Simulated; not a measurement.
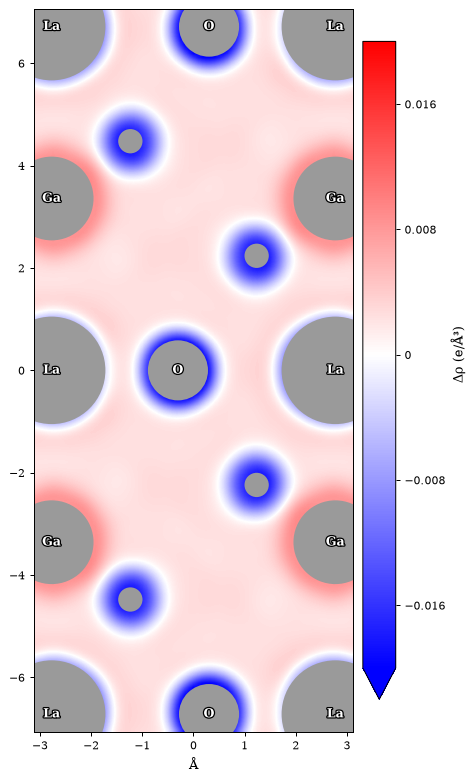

LaGaO$_{3}$: difference of two self-consistent densities at the same geometry, ρ(LDA) − ρ(PBE), on the (100) plane of the conventional cell. Grey discs cover the cores, where the PAW densities can't be compared. Cores are masked to 1.0 Å (La), 0.8 Å (Ga) and 0.6 Å (O).

Space group R-3c.

Both runs: unnamed code, scalar-relativistic, plane waves and PAW, same cutoff, k-points and PAW files (made with PBE).

```yaml
crystal:
  lattice:
    - [5.54290, 0.00000, 0.00000]
    - [-2.77145, 4.80029, 0.00000]
    - [0.00000, 0.00000, 13.43280]
  atoms:
    - { symbol: La, position: [0.00000, 0.00000, 0.25000] }
    - { symbol: La, position: [0.66667, 0.33333, 0.58333] }
    - { symbol: La, position: [0.33333, 0.66667, 0.91667] }
    - { symbol: La, position: [0.66667, 0.33333, 0.08333] }
    - { symbol: La, position: [0.33333, 0.66667, 0.41667] }
    - { symbol: La, position: [0.00000, 0.00000, 0.75000] }
    - { symbol: Ga, position: [0.00000, 0.00000, 0.00000] }
    - { symbol: Ga, position: [0.66667, 0.33333, 0.33333] }
    - { symbol: Ga, position: [0.33333, 0.66667, 0.66667] }
    - { symbol: Ga, position: [0.33333, 0.66667, 0.16667] }
    - { symbol: Ga, position: [0.00000, 0.00000, 0.50000] }
    - { symbol: Ga, position: [0.66667, 0.33333, 0.83333] }
    - { symbol: O, position: [0.55480, 0.00000, 0.25000] }
    - { symbol: O, position: [0.22147, 0.33333, 0.58333] }
    - { symbol: O, position: [0.88813, 0.66667, 0.91667] }
    - { symbol: O, position: [0.00000, 0.55480, 0.25000] }
    - { symbol: O, position: [0.66667, 0.88813, 0.58333] }
    - { symbol: O, position: [0.33333, 0.22147, 0.91667] }
    - { symbol: O, position: [0.44520, 0.44520, 0.25000] }
    - { symbol: O, position: [0.11187, 0.77853, 0.58333] }
    - { symbol: O, position: [0.77853, 0.11187, 0.91667] }
    - { symbol: O, position: [0.11187, 0.33333, 0.08333] }
    - { symbol: O, position: [0.77853, 0.66667, 0.41667] }
    - { symbol: O, position: [0.44520, 0.00000, 0.75000] }
    - { symbol: O, position: [0.66667, 0.77853, 0.08333] }
    - { symbol: O, position: [0.33333, 0.11187, 0.41667] }
    - { symbol: O, position: [0.00000, 0.44520, 0.75000] }
    - { symbol: O, position: [0.22147, 0.88813, 0.08333] }
    - { symbol: O, position: [0.88813, 0.22147, 0.41667] }
    - { symbol: O, position: [0.55480, 0.55480, 0.75000] }
```

What differs between the two levels of theory?

Answer. Against PBE, and outside the masked cores, the largest gain lies at the edge of the masked core of Ga, and the largest loss lies at the edge of the masked core of O.
- Bader charges are La +2.09, Ga +1.91 and O −1.33 e with PBE and La +2.07, Ga +1.86 and O −1.31 e with LDA.
- At this volume the pressure is 3 GPa with PBE and −10 GPa with LDA.
- The gap on the mesh is 3.63 eV with PBE and 3.50 eV with LDA.

Time and hardware: of two timed runs behind this (inputs of 10 atoms), the shorter took 1.7 min of wall time and the longer 2 min, on 2 threads of Intel Xeon at 2.5 GHz (Skylake/Cascade Lake). Launch command: `dft run input.yaml --threads 2 --pin off --max-ram 4096MiB --backend cpu --events-out ev --progress --plain --runs-dir out`. The hosts were shared, and the program was a development build.
